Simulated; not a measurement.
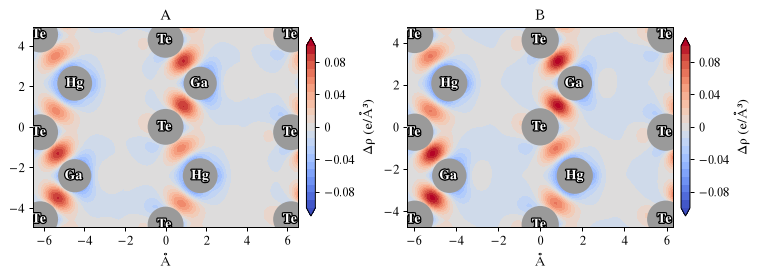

Ga₂HgTe₄: deformation density on the (11̄0) plane of the conventional cell at two volumes, with the same fractional coordinates and one colour scale. Grey discs cover the cores.

Space group I-4. The cell comes from a database of computed structures, not from a measurement.

Level of theory: DFT PBE, scalar-relativistic, plane waves, PAW.

> Which panel is the larger cell, by how much, and what changes?

A is the larger cell: A has 112 % of the volume of B.
From B to A, Ga–Te goes from 2.64 to 2.74 Å, and Δρ at its midpoint from +0.1 to +0.09 e/Å³.
From B to A, Hg–Te goes from 2.84 to 2.95 Å, and Δρ at its midpoint from +0.06 to +0.05 e/Å³.
The pressure is 1.4 GPa in B and −2.5 GPa in A.
Bader charges in B: Ga +0.61, Hg +0.10 and Te −0.33 e; in A: Ga +0.60, Hg +0.14 and Te −0.34 e.
The rearranged charge is 0.20 e an atom in B and 0.20 e in A.

Run times: 74 s (base cell) and 79 s (scaled cell), on 2 threads of Arm Neoverse V1, with other jobs on the host.
